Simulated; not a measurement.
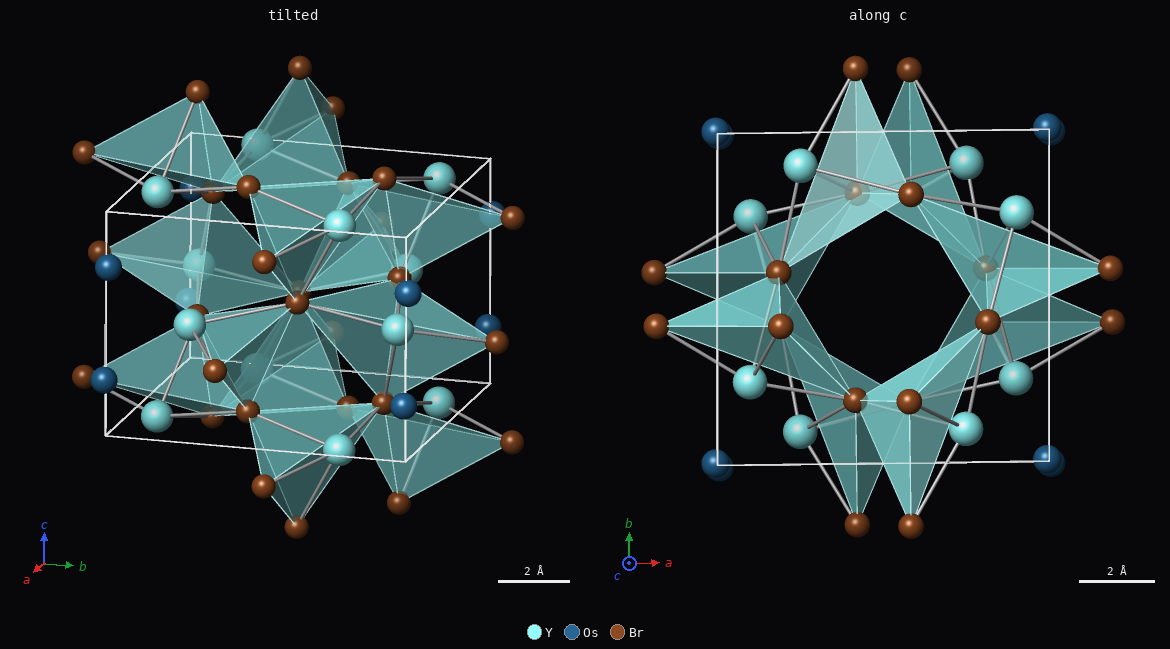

A polyhedral rendering, viewed slightly off an axis and along the c axis. The lines enclose the simulation cell; boundary atoms appear with their images. Some neighbours outside the box are added.

Here is the input:
```yaml
crystal:
  lattice:
    - [6.3273967184, -6.244013264, 0.0055691792]
    - [6.3273967184, 6.244013264, 0.0055691792]
    - [-0.0960109689, 0.0, 6.5944236011]
  atoms:
    - { symbol: "Y", position: [0.7492029425, 0.1001205842, 0.0107149088] }
    - { symbol: "Y", position: [0.1001205842, 0.7492029425, 0.5107149088] }
    - { symbol: "Y", position: [0.0980023157, 0.2494081845, 0.0098161362] }
    - { symbol: "Y", position: [0.2494081845, 0.0980023157, 0.5098161362] }
    - { symbol: "Y", position: [0.9019976843, 0.7505918155, 0.9901838638] }
    - { symbol: "Y", position: [0.8998794158, 0.2507970575, 0.4892850912] }
    - { symbol: "Y", position: [0.2507970575, 0.8998794158, 0.9892850912] }
    - { symbol: "Y", position: [0.7505918155, 0.9019976843, 0.4901838638] }
    - { symbol: Os, position: [0.994597543, 0.005402457, 0.75] }
    - { symbol: Os, position: [0.005402457, 0.994597543, 0.25] }
    - { symbol: Br, position: [0.578370451, 0.1844659368, 0.4068160467] }
    - { symbol: Br, position: [0.8091715262, 0.5835721901, 0.5950476487] }
    - { symbol: Br, position: [0.4164278099, 0.1908284738, 0.9049523513] }
    - { symbol: Br, position: [0.1908284738, 0.4164278099, 0.4049523513] }
    - { symbol: Br, position: [0.5835721901, 0.8091715262, 0.0950476487] }
    - { symbol: Br, position: [0.421629549, 0.8155340632, 0.5931839533] }
    - { symbol: Br, position: [0.1844659368, 0.578370451, 0.9068160467] }
    - { symbol: Br, position: [0.8155340632, 0.421629549, 0.0931839533] }
kpoints:
  mp_grid: { grid: [4, 4, 4] }
  band_path:
    path:
      - [0.0, 0.0, 0.0]
      - [-0.4934997012, 0.4934997012, 0.0]
      - [-0.5065002988, -0.4934997012, 0.0]
      - [-0.5, -0.5, 0.0]
      - [-0.5, -0.5, 0.5]
      - [-0.5128909756, -0.4871090244, 0.5]
      - [-0.4871090244, 0.4871090244, 0.5]
      - [0.0, 0.0, 0.5]
      - [-0.5, 0.0, 0.5]
      - [0.1875, 0.1875, 0.010417]
      - [-0.2, -0.2, 0.0]
    npoints: 1
hamiltonian:
  xc: pbe
scf:
  occupations: { method: fermi_dirac, width: 0.02 }
  n_extra_bands: 16
magnetization:
  noncollinear: true
  spin_orbit: true
output:
  forces: true
  stress: true
  eigenvalues: true
  write_density: true
  write_potential: true
  elf: true
  volumetric_format: npy
```

The calculation used DFT, PBE with spin-orbit coupling, plane waves, PAW, with an energy cutoff of 420 eV, a 4×4×4 mesh of k-points, Fermi-Dirac smearing of 0.02 eV, no moments seeded, so the run stays non-magnetic, spinor wavefunctions.

### Is the electronic structure metallic or gapped?

A semiconductor at this level, with a gap of 0.59 eV, indirect; the smallest direct gap is 0.61 eV.

### What is the pressure at this volume?

The computed pressure is 0.6 GPa (compressed: it would expand).

It goes back to a structure listed in the Materials Project. Earlier steps of the study may have refined or changed the cell and positions. The program was used for an electronic-structure calculation on it.

The run behind this (18 atoms in its input) needed 27 s of wall time on one NVIDIA H100 GPU, with 4 threads of AMD EPYC 7R13 (Zen 3). The host was shared with other jobs. The program was a development build.
